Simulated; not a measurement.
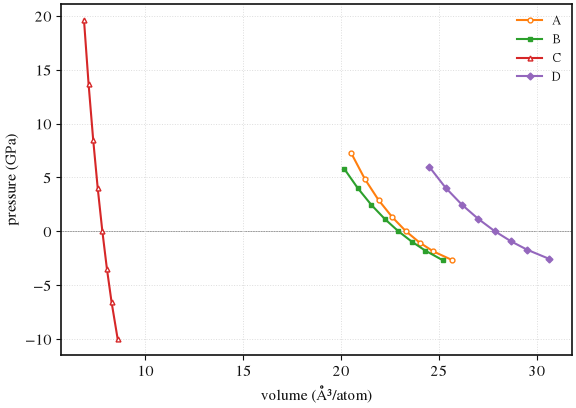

Plotted: pressure against volume, with one curve for each element, for Be, Cd, In and Mg (all in space group Im-3m (No. 229)). The labels are replaced by letters.

How it was computed, with an electronic-structure code: third-order Birch-Murnaghan fit to density functional energies at scaled volumes of the given relaxed cell, shape and atoms relaxed at each volume; energies count from the fitted minimum; plane waves with PAW datasets, Γ-centred k mesh. Level: PBE, no spin polarisation.

```csv
setting,value
wave cutoff,420 eV
occupations,Gaussian
smearing width,0.1 eV
```

**Which letter stands for which compound?**

A: Cd; B: Mg; C: Be; D: In.

Timing: 32 of the runs behind this took 1.1 to 11 s of wall time each (median 1.9 s), on one thread of Arm Neoverse V1 or Arm Neoverse V2. The hosts were shared, and the program was a development build.
